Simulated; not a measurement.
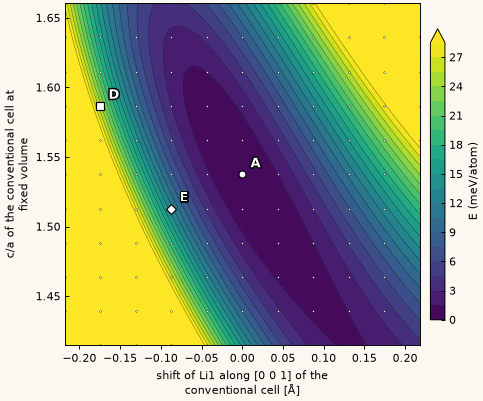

LiF (P6_3mc, No. 186; 4 atoms in the cell). The energy is mapped over a free internal coordinate and the cell. Coordinates scanned: (1) shift of Li1 along [0 0 1] of the conventional cell, Cartesian (0 0 1), its symmetry partners moved as symmetry demands (measured in the relaxed cell); (2) c/a of the conventional cell at fixed volume. Nothing is relaxed (all other coordinates fixed). Grid: 11 × 11 points. Points are written as (first, second). Energies: meV/atom, counted from the lowest grid point. Method: DFT LDA, scalar-relativistic, plane waves, PAW. Settings: cutoff 520 eV, k-mesh 9×9×6 in the order of the run's cell vectors, gaussian smearing 0.05 eV, no spin polarisation.

The picture shows filled contours, dots at the grid points, one colour for all values above the top of the scale, lettered points. Between grid points the surface is interpolated.

### Is E the lowest point of the computed grid?

No. E lies 12.6 meV/atom above the lowest grid point, which is at (0.000 Å, 1.538).

### What kind of point is each of A, D, E: minimum, saddle, maximum or slope?

A: minimum; D: on a slope; E: on a slope. (In these two coordinates alone; a stationary point may lie a little off the grid point.)

Cost: the run behind this (4 atoms in its input) needed 1.7 min on one thread of AMD EPYC 9R45 (Zen 5). Command: `dft run input.yaml --threads 1 --pin off --max-ram 2048MiB --backend cpu --events-out ev --progress --plain --runs-dir out`. The host was shared, so the time is rough. The program was a development build.
